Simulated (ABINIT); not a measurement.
# Geometry relaxation, with input and output: MgSe (part 1 of 2)

MgSe (2 atoms in the cell), computed with Kohn-Sham DFT of a periodic cell, PBEsol, JTH PAW PBE v2.0, no spin polarisation (ABINIT 10.8.3).

The structure derives from a Materials Project entry.

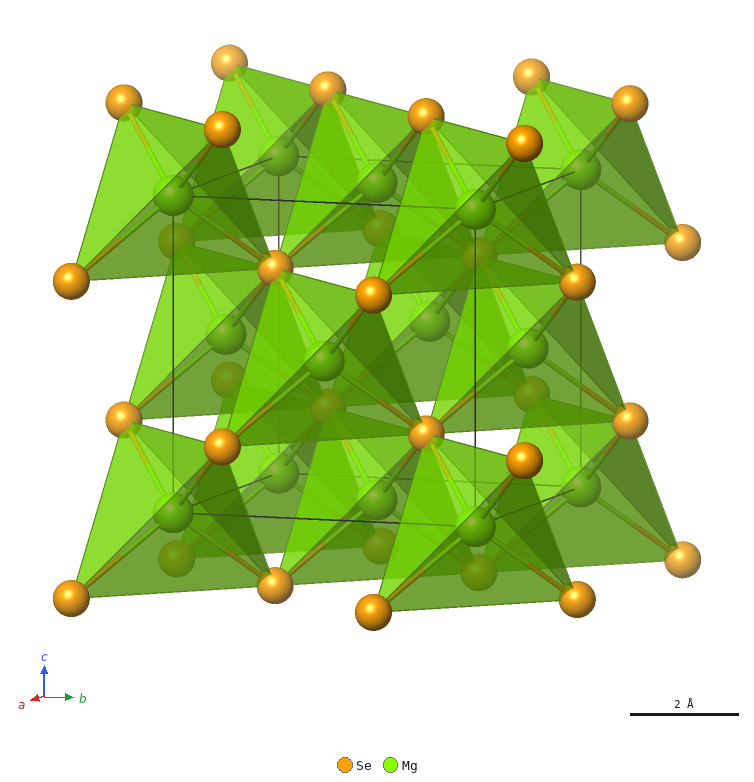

**Figure 1.** The input geometry (polyhedral view of the cell 4 times as large as that of the calculation, set on its symmetry axes, seen slightly off an axis; polyhedra are completed across the faces of the cell).

**The input**
```
# Pseudopotentials
pp_dirpath "./"
pseudos "Se.GGA_PBE-JTH.xml, Mg.GGA_PBE-JTH.xml"

# Structure
acell 3*1.0
rprim
     0.0000000000     5.6104602259     5.6104602259
     5.6104602259     0.0000000000     5.6104602259
     5.6104602259     5.6104602259     0.0000000000
ntypat 2
znucl 34 12
natom 2
typat 1 2
chkprim 0
chksymtnons 0
tolsym 1.0e-6
xred
            3/4            3/4            3/4
            0.0            0.0            0.0

# Plane-wave basis
ecut 19.0
pawecutdg 38.0
pawxcdev 0
ecutsm 0.5

# k points
kptopt 1
ngkpt 6 6 6
nshiftk 1
shiftk 0.0 0.0 0.0

# Exchange and correlation
ixc -116133

# Bands and occupations
nband 12
occopt 3
tsmear 0.00183747

# SCF cycle
nstep 80
tolvrs 1.0e-10

# Output
iomode 3
prteig 0
prtebands 0
prtwf 0
prtden 0

# Relaxation
ionmov 2
optcell 2
ntime 50
tolmxf 2.0e-5
dilatmx 1.08
```

Launched with:
```bash
abinit run.abi > log 2>&1
```

**The program's output**
```
.Version 10.8.3 of ABINIT
 Symmetries : space group F-4 3 m (#216); Bravais cF (face-center cubic)
================================================================================
 Values of the parameters that define the memory need of the present run
     intxc =       0    ionmov =       2      iscf =      17    lmnmax =       8
     lnmax =       4     mgfft =      36  mpssoang =       2    mqgrid =    3001
     natom =       2  nloc_mem =       2    nspden =       1   nspinor =       1
    nsppol =       1      nsym =      24    n1xccc =       1    ntypat =       2
    occopt =       3   xclevel =       2
       mpw =        1776          nfft =       46656          nkpt =          16
 PAW method is used; the additional fine FFT grid is defined by:
   mgfftf=        48    nfftf =    110592
================================================================================
================================================================================

--------------------------------------------------------------------------------
------------- Echo of variables that govern the present computation ------------
--------------------------------------------------------------------------------
 -outvars: echo values of preprocessed input variables --------
            acell      1.0000000000E+00  1.0000000000E+00  1.0000000000E+00 Bohr
              amu      7.89600000E+01  2.43050000E+01
          chkprim           0
      chksymtnons           0
          dilatmx      1.08000000E+00
             ecut      1.90000000E+01 Hartree
           ecutsm      5.00000000E-01 Hartree
           ionmov           2
              ixc     -116133
         kptrlatt        6    0    0      0    6    0      0    0    6
          kptrlen      4.76063337E+01
            natom           2
            nband          12
            ngfft          36      36      36
          ngfftdg          48      48      48
             nkpt          16
            nstep          80
             nsym          24
            ntime          50
           ntypat           2
           occopt           3
          optcell           2
        pawecutdg      3.80000000E+01 Hartree
         pawxcdev           0
           prtden           0
        prtebands           0
           prteig           0
            prtwf           0
            rprim      0.0000000000E+00  5.6104602259E+00  5.6104602259E+00
                       5.6104602259E+00  0.0000000000E+00  5.6104602259E+00
                       5.6104602259E+00  5.6104602259E+00  0.0000000000E+00
          spgroup         216
           tolmxf      2.00000000E-05
           tolsym      1.00000000E-06
           tolvrs      1.00000000E-10
           tsmear      1.83747000E-03 Hartree
            typat      1  2
           useylm           1
           xangst      4.4533915383E+00  4.4533915383E+00  4.4533915383E+00
                       0.0000000000E+00  0.0000000000E+00  0.0000000000E+00
            xcart      8.4156903389E+00  8.4156903389E+00  8.4156903389E+00
                       0.0000000000E+00  0.0000000000E+00  0.0000000000E+00
             xred      7.5000000000E-01  7.5000000000E-01  7.5000000000E-01
                       0.0000000000E+00  0.0000000000E+00  0.0000000000E+00
            znucl       34.00000   12.00000

================================================================================

 chkinp: Checking input parameters for consistency.

================================================================================
== DATASET  1 ==================================================================

--- !DatasetInfo
iteration_state: {dtset: 1, }
dimensions: {natom: 2, nkpt: 16, mband: 12, nsppol: 1, nspinor: 1, nspden: 1, mpw: 1776, }
cutoff_energies: {ecut:  19.0, pawecutdg:  38.0, }
electrons: {nelect:   1.60000000E+01, charge:   0.00000000E+00, occopt:   3.00000000E+00, tsmear:   1.83747000E-03, }
meta: {optdriver: 0, ionmov: 2, optcell: 2, iscf: 17, paral_kgb: 0, }
...

 Real(R)+Recip(G) space primitive vectors, cartesian coordinates (Bohr,Bohr^-1):
 R(1)=  0.0000000  5.6104602  5.6104602  G(1)= -0.0891192  0.0891192  0.0891192
 R(2)=  5.6104602  0.0000000  5.6104602  G(2)=  0.0891192 -0.0891192  0.0891192
 R(3)=  5.6104602  5.6104602  0.0000000  G(3)=  0.0891192  0.0891192 -0.0891192
 Unit cell volume ucvol=  3.5320387E+02 bohr^3
 Angles (23,13,12)=  6.00000000E+01  6.00000000E+01  6.00000000E+01 degrees

 Coarse grid specifications (used for wave-functions):

 getcut: wavevector=  0.0000  0.0000  0.0000  ngfft=  36  36  36
         ecut(hartree)=     22.162   => boxcut(ratio)=   2.14103

 Fine grid specifications (used for densities):

 getcut: wavevector=  0.0000  0.0000  0.0000  ngfft=  48  48  48
         ecut(hartree)=     44.323   => boxcut(ratio)=   2.01859

--- Pseudopotential description ------------------------------------------------
- pspini: atom type   1  psp file is ./Se.GGA_PBE-JTH.xml
 Pseudopotential format is: paw10
 basis_size (lnmax)=  4 (lmn_size=  8), orbitals=   0   0   1   1
 Spheres core radius: rc_sph= 2.21132333
 Shapefunction is BESSEL type: shapef(r,l)=aa(1,l)*jl(q(1,l)*r)+aa(2,l)*jl(q(2,l)*r)
 Radius for shape functions =  2.00656599
 Compensation charge density is not taken into account in XC energy/potential

- pspini: atom type   2  psp file is ./Mg.GGA_PBE-JTH.xml
 Pseudopotential format is: paw10
 basis_size (lnmax)=  4 (lmn_size=  8), orbitals=   0   0   1   1
 Spheres core radius: rc_sph= 1.90157919
 Shapefunction is SIN type: shapef(r)=[sin(pi*r/rshp)/(pi*r/rshp)]**2
 Radius for shape functions =  1.70710089
 Compensation charge density is not taken into account in XC energy/potential

   6.84713054E+02                                ecore*ucvol(ha*bohr**3)
--------------------------------------------------------------------------------

================================================================================

=== [ionmov= 2] Broyden-Fletcher-Goldfarb-Shanno method (forces)
================================================================================

--- Iteration: ( 1/50) Internal Cycle: (1/1)
--------------------------------------------------------------------------------

---SELF-CONSISTENT-FIELD CONVERGENCE--------------------------------------------

--- !BeginCycle
iteration_state: {dtset: 1, itime: 1, icycle: 1, }
solver: {iscf: 17, nstep: 80, nline: 4, wfoptalg: 10, }
tolerances: {tolvrs: 1.00E-10, }
...

     iter   Etot(hartree)      deltaE(h)  residm     nres2
 ETOT  1  -71.546094892469    -7.155E+01 7.564E+00 3.085E+00
 ETOT  2  -73.129662472635    -1.584E+00 7.122E-03 2.599E+00
 ETOT  3  -73.113440781361     1.622E-02 3.063E-03 6.888E-01
 ETOT  4  -73.109566057882     3.875E-03 8.231E-04 3.819E-02
 ETOT  5  -73.109770905028    -2.048E-04 7.014E-04 5.831E-03
 ETOT  6  -73.109796201300    -2.530E-05 3.326E-05 8.593E-04
 ETOT  7  -73.109800120048    -3.919E-06 9.398E-05 1.669E-04
 ETOT  8  -73.109800922654    -8.026E-07 1.642E-06 2.457E-05
 ETOT  9  -73.109800895738     2.692E-08 6.542E-06 8.098E-07
 ETOT 10  -73.109800895389     3.489E-10 2.360E-07 2.449E-07
 ETOT 11  -73.109800895262     1.271E-10 5.281E-07 2.758E-08
 ETOT 12  -73.109800895252     1.046E-11 2.367E-08 2.759E-09
 ETOT 13  -73.109800895253    -8.669E-13 6.118E-08 1.825E-10
 ETOT 14  -73.109800895254    -1.265E-12 2.958E-09 1.039E-11

 At SCF step   14       nres2   =  1.04E-11 < tolvrs=  1.00E-10 =>converged.

 Cartesian components of stress tensor (hartree/bohr^3)
  sigma(1 1)= -1.39242556E-06  sigma(3 2)=  0.00000000E+00
  sigma(2 2)= -1.39242556E-06  sigma(3 1)=  0.00000000E+00
  sigma(3 3)= -1.39242556E-06  sigma(2 1)=  0.00000000E+00

--- !ResultsGS
iteration_state: {dtset: 1, itime: 1, icycle: 1, }
comment   : Summary of ground state results
lattice_vectors:
- [  0.0000000,   5.6104602,   5.6104602, ]
- [  5.6104602,   0.0000000,   5.6104602, ]
- [  5.6104602,   5.6104602,   0.0000000, ]
lattice_lengths: [   7.93439,    7.93439,    7.93439, ]
lattice_angles: [ 60.000,  60.000,  60.000, ] # degrees, (23, 13, 12)
lattice_volume:   3.5320387E+02
convergence: {deltae: -1.265E-12, res2:  1.039E-11, residm:  2.958E-09, diffor: null, }
etotal    :  -7.31098009E+01
entropy   :   0.00000000E+00
fermie    :   4.94034184E-02
cartesian_stress_tensor: # hartree/bohr^3
- [ -1.39242556E-06,   0.00000000E+00,   0.00000000E+00, ]
- [  0.00000000E+00,  -1.39242556E-06,   0.00000000E+00, ]
- [  0.00000000E+00,   0.00000000E+00,  -1.39242556E-06, ]
pressure_GPa:   4.0967E-02
xred      :
- [  7.5000E-01,   7.5000E-01,   7.5000E-01, Se]
- [  0.0000E+00,   0.0000E+00,   0.0000E+00, Mg]
cartesian_forces: # hartree/bohr
- [  1.12484306E-30,  -3.74947686E-31,  -3.74947686E-31, ]
- [ -1.12484306E-30,   3.74947686E-31,   3.74947686E-31, ]
force_length_stats: {min:   1.24356079E-30, max:   1.24356079E-30, mean:   1.24356079E-30, }
...

 Integrated electronic density in atomic spheres:
 ------------------------------------------------
 Atom  Sphere_radius  Integrated_density
    1        2.21132          4.04068711
    2        1.90158          8.21037233

---OUTPUT-----------------------------------------------------------------------

 Cartesian coordinates (xcart) [bohr]
  8.41569033885000E+00  8.41569033885000E+00  8.41569033885000E+00
  0.00000000000000E+00  0.00000000000000E+00  0.00000000000000E+00
 Reduced coordinates (xred)
  7.50000000000000E-01  7.50000000000000E-01  7.50000000000000E-01
  0.00000000000000E+00  0.00000000000000E+00  0.00000000000000E+00
 Cartesian forces (fcart) [Ha/bohr]; max,rms= 1.12484E-30 7.17970E-31 (free atoms)
  1.12484305879840E-30 -3.74947686266132E-31 -3.74947686266132E-31
 -1.12484305879840E-30  3.74947686266132E-31  3.74947686266132E-31
 Gradient of E wrt nuclear positions in reduced coordinates (gred)
  4.20725816117873E-30 -4.20725816117873E-30 -4.20725816117873E-30
 -4.20725816117873E-30  4.20725816117873E-30  4.20725816117873E-30
 Scale of Primitive Cell (acell) [bohr]
  1.00000000000000E+00  1.00000000000000E+00  1.00000000000000E+00
 Real space primitive translations (rprimd) [bohr]
  0.00000000000000E+00  5.61046022590000E+00  5.61046022590000E+00
  5.61046022590000E+00  0.00000000000000E+00  5.61046022590000E+00
  5.61046022590000E+00  5.61046022590000E+00  0.00000000000000E+00
 Unitary Cell Volume (ucvol) [Bohr^3]=  3.53203874782932E+02
 Angles (23,13,12)= [degrees]
  6.00000000000000E+01  6.00000000000000E+01  6.00000000000000E+01
 Lengths [Bohr]
  7.93438894262260E+00  7.93438894262260E+00  7.93438894262260E+00
 Stress tensor in cartesian coordinates (strten) [Ha/bohr^3]
 -1.39242555749486E-06  0.00000000000000E+00  0.00000000000000E+00
  0.00000000000000E+00 -1.39242555749573E-06  0.00000000000000E+00
  0.00000000000000E+00  0.00000000000000E+00 -1.39242555749659E-06
 Total energy (etotal) [Ha]= -7.31098008952540E+01

--- Iteration: ( 2/50) Internal Cycle: (1/1)
--------------------------------------------------------------------------------

---SELF-CONSISTENT-FIELD CONVERGENCE--------------------------------------------

--- !BeginCycle
iteration_state: {dtset: 1, itime: 2, icycle: 1, }
solver: {iscf: 17, nstep: 80, nline: 4, wfoptalg: 10, }
tolerances: {tolvrs: 1.00E-10, }
...

     iter   Etot(hartree)      deltaE(h)  residm     nres2
 ETOT  1  -73.109801113928    -7.311E+01 2.456E-08 2.600E-05
 ETOT  2  -73.109800975799     1.381E-07 3.217E-09 4.149E-06
 ETOT  3  -73.109800955624     2.017E-08 3.063E-10 7.353E-07
 ETOT  4  -73.109800952083     3.541E-09 1.152E-10 5.193E-08
 ETOT  5  -73.109800952193    -1.104E-10 1.538E-11 5.970E-09
 ETOT  6  -73.109800952272    -7.867E-11 2.643E-12 3.529E-10
 ETOT  7  -73.109800952278    -5.485E-12 1.672E-12 2.038E-11

 At SCF step    7       nres2   =  2.04E-11 < tolvrs=  1.00E-10 =>converged.
```

The PBEsol cell relaxation behind this (2 atoms in its input) needed 41 s of wall time on one thread of Arm Neoverse V1. The host was shared with other jobs, which can slow a run.
